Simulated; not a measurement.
LiGaO2

```xyz
16
Lattice="5.4601 0.0000 0.0000 0.0000 6.4354 0.0000 0.0000 0.0000 5.0842" Properties=species:S:1:pos:R:3 pbc="T T T"
Li    2.2797    0.8013    2.5443
Li    3.1803    5.6342    0.0022
Li    0.4503    4.0190    0.0022
Li    5.0098    2.4164    2.5443
Ga    0.4454    0.8114    0.0227
Ga    5.0146    5.6241    2.5648
Ga    2.2846    4.0291    2.5648
Ga    3.1755    2.4063    0.0227
O     0.3806    0.7307    1.8994
O     5.0795    5.7047    4.4415
O     2.3494    3.9485    4.4415
O     3.1107    2.4870    1.8994
O     2.2283    0.8829    4.5489
O     3.2318    5.5525    2.0068
O     0.5018    4.1007    2.0068
O     4.9583    2.3348    4.5489
```

Space group Pna2₁.

Theory: DFT PBE, scalar-relativistic, plane waves, PAW.

What will maps of the valence pseudo-density and electron localisation function show?

Answer. Ga–O (1.88 Å): ρ at the midpoint is about 0.81 e/Å³; the ELF peaks at about 0.80 in the valence shell of O, 0.6 Å from its nucleus, and is about 0.40 at the midpoint.
Li–O (2.01 Å): ρ is about 0.33 e/Å³ halfway; the ELF peaks at about 0.90 in the valence shell of O, 0.8 Å from its nucleus, and falls to about 0 next to Li; an ionic contact with no shared pair.

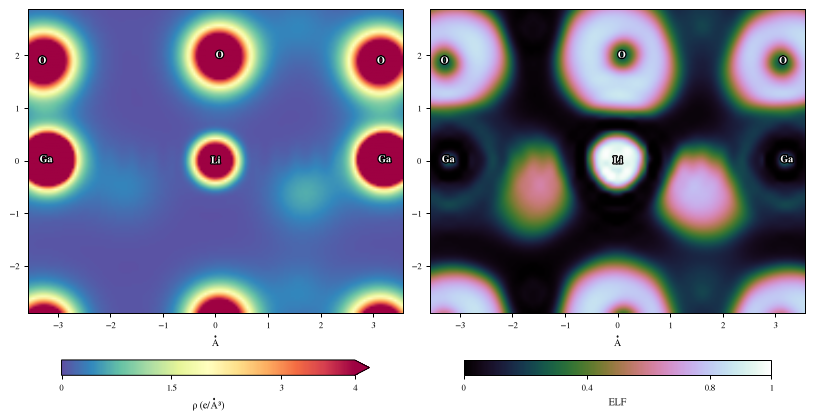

Computed valence pseudo-density and electron localisation function on the (100) plane of the conventional cell, in this order. Atoms just off the plane (Li, 0.9 Å away, Ga, 0.9 Å away and O, 0.8 Å away) can leave unmarked features too.

The PBE cell relaxation behind this (16 atoms in its input) took 27 s (wall time) on 8 threads of Arm Neoverse V2, with a peak memory of 1 GiB. The command was `dft run input.yaml --threads 8 --pin off --max-ram 22528MiB --backend cpu --events-out ev --progress --plain --runs-dir out`. The host was shared with other jobs. The program was a development build.
